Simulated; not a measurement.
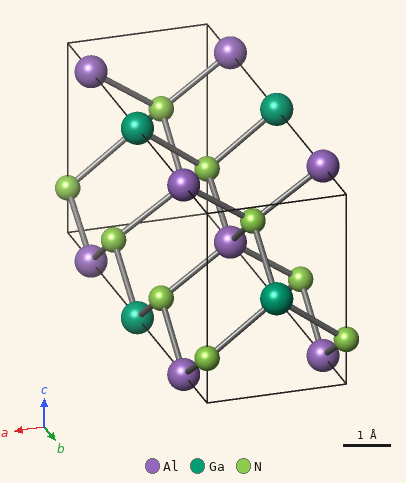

Ball-and-stick representation of a periodic structure, projected along [111]. The frame is the conventional unit cell; atoms at its boundary are shown with their periodic copies.

The cell is given by a = 3.15 Å, b = 9.44 Å, c = 4.45 Å, α = 90.00°, β = 90.00°, γ = 90.00°.

Sticks join Al–N up to 2.40 Å, Ga–N up to 2.49 Å (cut-off distances).

The composition is Al₂GaN₃.

> Which of the Bravais lattices applies?

Body-centred orthorhombic.

> What are the neighbours of Al?

Four N in a tetrahedral arrangement at about 1.9 Å.

> Describe the connectivity.

The bonds build a three-dimensional framework.

Its origin is a structure listed in the Materials Project, with elements exchanged, so it need not be a known form of the compound. A relaxation with DFT PBE, scalar-relativistic, plane waves, PAW gave the geometry drawn.

Cost: the PBE cell relaxation behind this (6 atoms in its input) needed 61 s (wall time) on one thread of Intel Xeon 6975P-C (Granite Rapids), with a peak memory of 0.59 GiB. The host was shared with other jobs. The program was a development build.
